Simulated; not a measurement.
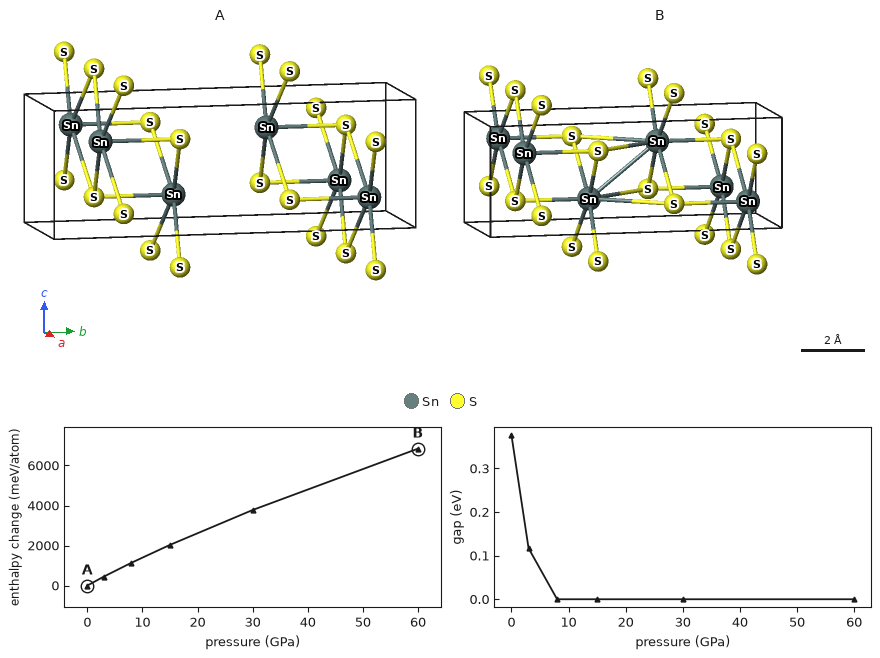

Members of a series of calculations on crystalline SnS (set up in Cmcm), marked on the first curve. A ball-and-stick model of the conventional cell (2 times the calculation's cell), seen slightly off an axis. Lengths and directions refer to the drawn axes.

Level of theory: DFT PBE, scalar-relativistic, plane waves, PAW. (plane-wave cutoff 420 eV; occupations gaussian; no spin polarisation) The k-mesh is chosen for each cell (10×10×10, 12×12×12). Smearing widths differ between the runs.

Q: How does the crystal respond to pressure?

A: The structure is relaxed at several pressures. A (pressure 0.0 GPa): enthalpy change 0.0 meV/atom, volume 25.09 Å³ per atom, gap 0.38 eV. B (pressure 60.0 GPa): enthalpy change 6841 meV/atom, volume 15.32 Å³ per atom, gap 0.00 eV. The rest compares A with B. Cell: a 4.117 → 3.620 Å (−12.1 %), b 11.831 → 9.535 Å (−19.4 %), c 4.121 → 3.550 Å (−13.8 %). Volume −39.0 %. Near-neighbour distances before and after: S–Sn 3.903 → 2.971 Å, Sn–Sn 3.674 → 2.846 Å, S–Sn 2.925 → 2.538 Å. New contacts form: Sn–Sn (3.67 → 2.85 Å).

Limits of the set-up: without a dispersion correction the spacing of layers or molecules that only dispersion holds together is unreliable.

Cost: 6 of the runs behind this (inputs of 4 atoms) needed 2 to 3.4 min of wall time each (median 2.6 min), on one thread of Intel Xeon at 2.7 GHz. Of these: PBE cell relaxation, 2.3 min. Launch command: `dft run input.yaml --threads 1 --pin off --max-ram 2560MiB --backend cpu --events-out ev --progress --plain --runs-dir out`. The hosts were shared, so the times are rough. The program was a development build.
